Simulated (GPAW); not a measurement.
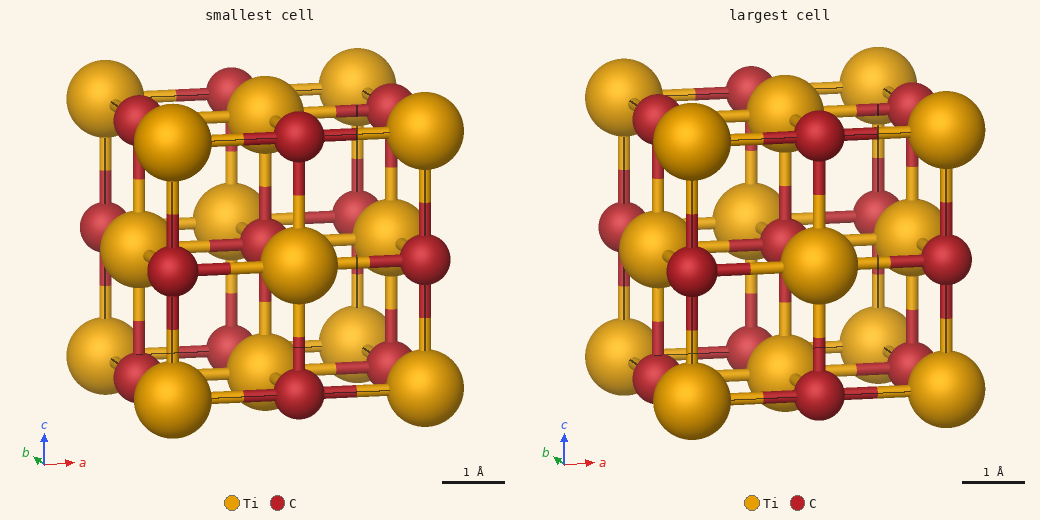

TiC, rock salt (NaCl type), space group Fm-3m (No. 225), relaxed (cell and atoms, zero pressure) with four choices of dispersion term on top of PBEsol; the smallest and the largest of the relaxed conventional cells are drawn to one scale (sticks follow a distance rule). The start was a structure listed in the Materials Project.

Alike in all runs: GPAW 26.7.0; functional PBEsol; potentials PAW data sets generated in the run's folder for this functional; cutoff 800 eV; k mesh 11 × 11 × 11 on the run's cell of 2 atoms; occupations fermi-dirac, width 0.05 eV; no spin polarisation; no spin-orbit coupling. All runs are metallic.

| level | volume (Å³/atom) | a (Å) |
| --- | --- | --- |
| D4 | 9.82 | 4.283 |
| D3(BJ) | 9.68 | 4.263 |
| D3(BJ)-ATM | ? | ? |
| none | 9.93 | 4.298 |

**Fill in the row of D3(BJ)-ATM.**

Volume 9.73 Å³/atom; a 4.270 Å. That is between D3(BJ) and D4 in volume.

**Order the levels by the relaxed volume, smallest first.**

D3(BJ) (9.68 Å³/atom), D3(BJ)-ATM (9.73 Å³/atom), D4 (9.82 Å³/atom), none (9.93 Å³/atom). Rows within a few tenths of a per cent can't be told apart.

Caveat: the grids may change between steps; pairwise dispersion terms can overbind metals strongly.

Time and hardware: 4 timed runs behind this (inputs of 2 atoms) needed 49 s to 1.8 min of wall time each, on one thread of Arm Neoverse V1. For example: PBEsol cell relaxation, 49 s; PBEsol+D3(BJ) cell relaxation, 63 s; PBEsol+D4 cell relaxation, 1.8 min. Each time covers all that its run computed. The hosts were shared with other jobs.
